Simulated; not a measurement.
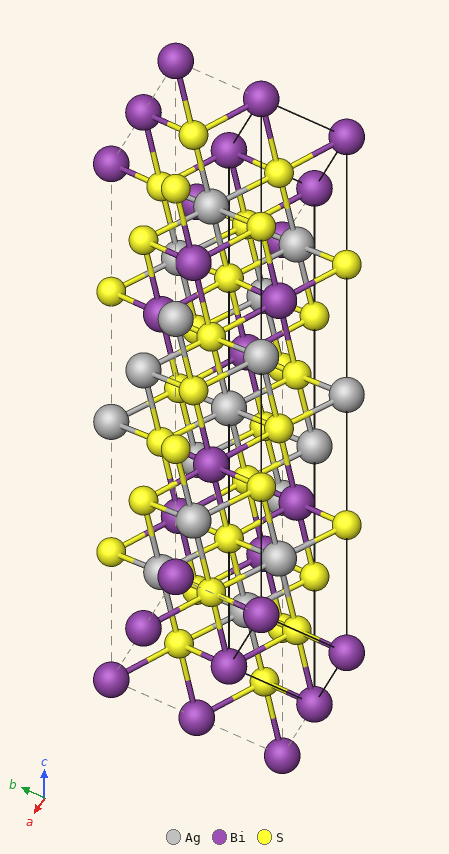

We look at a ball-and-stick model of the crystal from a general direction. A block of 2×2×1 cells is shown, with one conventional unit cell in solid outline.

AgBiS2, space group R-3m (No. 166), a = 4.03 Å, b = 4.03 Å, c = 19.01 Å, α = 90.00°, β = 90.00°, γ = 120.00°.

Setup: DFT, LDA, plane waves, PAW; a kinetic-energy cutoff of 420 eV, k-points about 0.23 Å⁻¹ apart, no spin polarisation.

**What does the calculation say: metal or gapped?**

A semiconductor at this level, with a gap of 0.36 eV, indirect; the smallest direct gap is 1.13 eV.

**Under what pressure is the structure?**

The computed pressure is -4.9 GPa (stretched: it would shrink).

The starting point was a structure listed in the Materials Project. Earlier steps of the study may have refined or changed the cell and positions. A calculation with the program used it as input.

At this level of theory the cell isn't at rest (stretched, at -5 GPa), so its distances can differ from those at equilibrium, the more so the softer the solid.

The LDA single point behind this (4 atoms in its input) took 6.4 s on 2 threads of Arm Neoverse V2, with a peak memory of 0.42 GiB. Command: `dft run input.yaml --threads 2 --pin off --max-ram 2211MiB --backend cpu --events-out ev --progress --plain --runs-dir out`. The host was shared, and the program was a development build.
